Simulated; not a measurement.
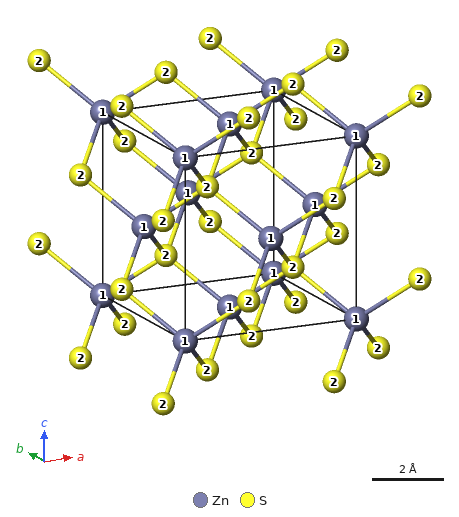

The starting point is a crystal of ZnS (set up in F-43m). The picture is a ball-and-stick view of the conventional cell (4 times the calculation's cell), seen slightly off an axis. Lengths and directions refer to the drawn axes.

Computed with DFT PBEsol, scalar-relativistic, plane waves, PAW. Set-up: plane-wave cutoff 420 eV; occupations gaussian; smearing width 0.02 eV; no spin polarisation. The k-mesh is chosen for each cell (10×10×10, 14×14×14).

Now this is done to it. Every sulfur atom is replaced by oxygen, which gives ZnO. Cell and atoms are relaxed again (to zero pressure within 0.1 GPa, forces under 0.01 eV/Å).

### What is the effect?

The volume per atom goes from 19.21 to 11.77 Å³. The gap on the k-mesh: 2.09 eV before, 0.60 eV after. The volume changes by −38.7 %, with a = b = c 5.356 → 4.549 Å (−15.1 %). The space group stays F-43m (No. 216).

The changed structure in the same view:

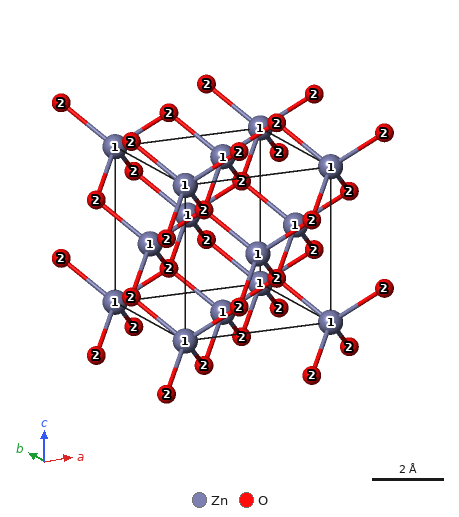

Of two of the runs behind this (PBEsol cell relaxation; inputs of 2 atoms), the shorter took 13 s of wall time and the longer 17 s, on one thread of Intel Xeon Platinum 8259CL (Skylake/Cascade Lake), where recorded. Some hosts were shared with other jobs. The program was a development build.
